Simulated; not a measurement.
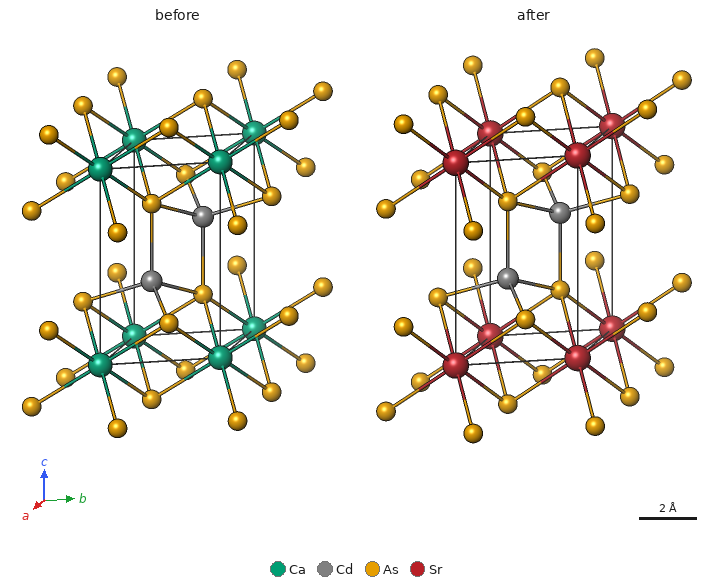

Left: solid CaCd₂As₂ (set up in P-3m1). Right: the same structure after one change, at the same scale. The picture is a ball-and-stick view of the cell of the calculation, seen slightly off an axis.

All numbers below come from an electronic-structure code, DFT r2SCAN, scalar-relativistic, plane waves, PAW. (plane-wave cutoff 500 eV; k-point mesh 6 × 6 × 4; occupations gaussian; smearing width 0.02 eV; no spin polarisation)

Question: What distinguishes the right structure from the left one?

Answer: Every calcium atom is replaced by strontium, which gives SrCd2As2. Cell and atoms are relaxed again (to zero pressure within 0.1 GPa, forces under 0.01 eV/Å).

Question: And its effect?

Answer: The volume per atom goes from 24.21 to 25.86 Å³. The gap on the k-mesh goes from 0.77 to 0.67 eV. Cell: a = b 4.408 → 4.478 Å (+1.6 %), c 7.194 → 7.445 Å (+3.5 %). Volume +6.8 %. The space group stays P-3m1 (No. 164).

Of two of the runs behind this (r2SCAN cell relaxation; inputs of 5 atoms), the shorter took 23 s of wall time and the longer 94 s, on one thread of AMD EPYC 9R45 (Zen 5) or Arm Neoverse V1. The hosts were shared, and the program was a development build.
